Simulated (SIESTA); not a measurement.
## Energy of BaO2 along an even scaling of the cell

System: BaO2 (I4/mmm, 3 atoms in the cell).
Method: Kohn-Sham DFT of a periodic cell, LDA, PseudoDojo 0.4 standard, converted to PSML, no spin polarisation (SIESTA 5.4.2).

The 7 runs differ only in the geometry, by an even scaling of the cell at fixed fractional positions. The structure derives from an entry of the Crystallography Open Database.

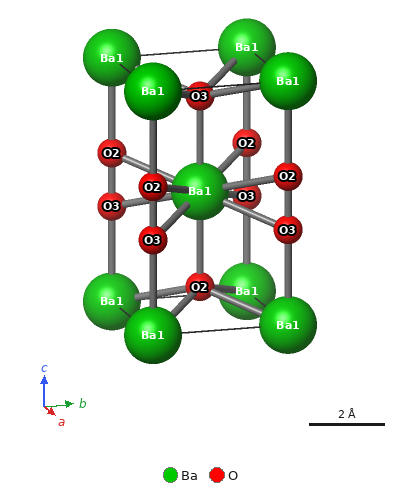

Figure 1. The structure of run 4 (ball-and-stick view of the cell 2 times as large as that of the calculation, set on its symmetry axes, seen slightly off an axis; atoms are numbered from 1 in the order of the input). An atom can appear more than once, as a periodic image.

**Input of run 4**
```
SystemName                      BaO2
SystemLabel                     BaO2
NumberOfSpecies                 2
NumberOfAtoms                   3
%block ChemicalSpeciesLabel
  1  56 Ba
  2   8 O
%endblock ChemicalSpeciesLabel

LatticeConstant                 1.0 Ang
%block LatticeVectors
    -1.9008000000     1.9008000000     3.3893000000
     1.9008000000    -1.9008000000     3.3893000000
     1.9008000000     1.9008000000    -3.3893000000
%endblock LatticeVectors
AtomicCoordinatesFormat         Fractional
%block AtomicCoordinatesAndAtomicSpecies
     0.0000000000     0.0000000000     0.0000000000  1  Ba
     0.6093000000     0.6093000000     0.0000000000  2  O
     0.3907000000     0.3907000000     0.0000000000  2  O
%endblock AtomicCoordinatesAndAtomicSpecies

%block kgrid.MonkhorstPack
   10   0   0  0.0
    0  10   0  0.0
    0   0  10  0.0
%endblock kgrid.MonkhorstPack
XC.Functional                   LDA
XC.Authors                      PW92
PAO.BasisSize                   DZP
PAO.EnergyShift                 0.003 Ry
Mesh.Cutoff                     800 Ry
OccupationFunction              FD
ElectronicTemperature           0.05 eV
MaxSCFIterations                120
SCF.MustConverge                false
SCF.Mixer.Method                Pulay
SCF.Mixer.Weight                0.25
SCF.Mixer.History               8
SCF.DM.Tolerance                5.0e-05
SCF.H.Tolerance                 1.0e-03 eV
WriteForces                     true
Charge.Mulliken                 end
BandLinesScale                  ReciprocalLatticeVectors
%block BandLines
    1    0.000000   0.000000   0.000000  \Gamma
   12    0.000000   0.000000   0.500000  X
    4   -0.157262   0.157262   0.500000  Y
    6   -0.328631   0.328631   0.328631  S
   11    0.000000   0.000000   0.000000  \Gamma
    9    0.500000   0.500000  -0.500000  Z
    6    0.328631   0.671369  -0.328631  S1
    5    0.000000   0.500000   0.000000  N
    8    0.250000   0.250000   0.250000  P
    6    0.500000   0.500000  -0.157262  Y1
    8    0.500000   0.500000  -0.500000  Z
    1    0.000000   0.000000   0.500000  X
    5    0.250000   0.250000   0.250000  P
%endblock BandLines
%block PAO.Basis
  Ba 5
  n=5 0 2
    4.404 0.000
  n=6 0 2
    9.500 0.000
  n=5 1 2
    5.254 0.000
  n=6 1 1
    9.500
  n=5 2 1
    7.000
%endblock PAO.Basis
```

Command:
```bash
siesta < BaO2.fdf > BaO2.out 2>&1
```

Run 2 has the same physical settings and fractional positions; its lattice vectors (Å) are:
```
  -1.875110    1.875110    3.343493
   1.875110   -1.875110    3.343493
   1.875110    1.875110   -3.343493
```

**Results, with one run withheld**

| run | volume per atom (Å³) | free energy per atom, from the lowest run given (meV) | pressure (GPa) | gap on the mesh (eV) |
| --- | --- | --- | --- | --- |
| 1 | 15.348 | 3.99 | 3.38 | 1.75 |
| 2 | 15.674 | ? | ? | ? |
| 3 | 16.001 | 0.00 | −1.22 | 1.83 |
| 4 | 16.328 | 4.50 | −3.15 | 1.87 |
| 5 | 16.654 | 12.71 | −4.86 | 1.90 |
| 6 | 16.981 | 24.19 | −6.37 | 1.94 |
| 7 | 17.307 | 38.60 | −7.72 | 1.97 |

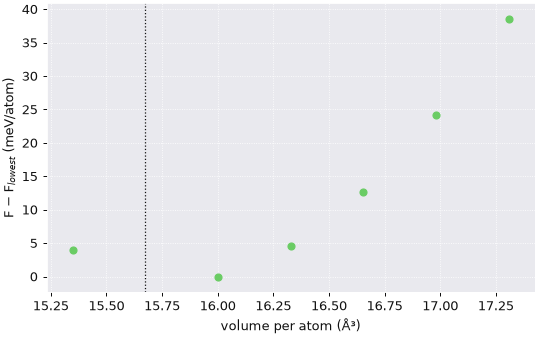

Figure 2. Free energy per atom of the runs given; the dotted line marks run 2.

Estimate the energy of run 2 from the others.

A cubic polynomial in V^(−2/3) (the Birch–Murnaghan form), fitted to the 6 runs given, misses them by at most 0.02 meV per atom. With x = V^(−2/3) − 0.15482 Å⁻², it reads F = 6.3653 − 3605.8 x + 4.538e+05 x² + 9.808e+05 x³ (meV per atom). At run 2 it gives −0.34 meV per atom, and the run itself gives −0.35. The slope of the fit gives a pressure −dF/dV of 0.94 GPa there, and the run prints 0.94 GPa. The fit has its minimum at 15.811 Å³ per atom, where V d²F/dV² gives 106 GPa. Cell shape and fractional positions are held, so this is the stiffness under even scaling; the relaxed bulk modulus wasn't computed. The gap on the mesh goes, without turning, from 1.75 eV in run 1 to 1.97 eV in run 7; run 2 has 1.79 eV. These are gaps of this functional on this mesh, which can miss the band edges; they aren't the measured gap.

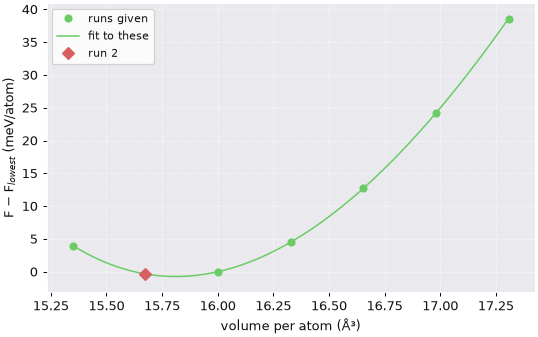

Figure 3. The fit and the withheld run.

**Some lines of the output (run 2)**
```
[...]
outcell: Cell volume (Ang**3)        :     47.0234
stepf: Fermi-Dirac step function
siesta: Etot    =     -1664.492654
siesta: FreeEng =     -1664.492654
        iscf     Eharris(eV)        E_KS(eV)     FreeEng(eV)     dDmax    Ef(eV) dHmax(eV)
siesta: E_KS(eV) =            -1665.8389
siesta: E_KS - E_eggbox =     -1665.8389
siesta: Etot    =     -1665.838858
siesta: FreeEng =     -1665.838858
siesta:         Fermi =      -6.827225
siesta: Cell volume =         47.023406 Ang**3
    Orbital volume contribution        =           2.683456 eV
```

Notes: Points of doubt noted for this run: mulliken charges of long orbitals. With a small basis of atomic orbitals these values can differ much from converged plane-wave results.

Wall-clock times with 3 atoms in the input: LDA band structure, 68 s on one thread of Arm Neoverse V1; LDA single point (6 runs), 2.6 to 2.8 min each on one thread of Intel Xeon at 2.5 GHz (Skylake/Cascade Lake). Launch command of the longest: `siesta BaO2.fdf > BaO2.out 2>&1`. Each time covers all that its run computed. The hosts were shared with other jobs, which can slow a run.
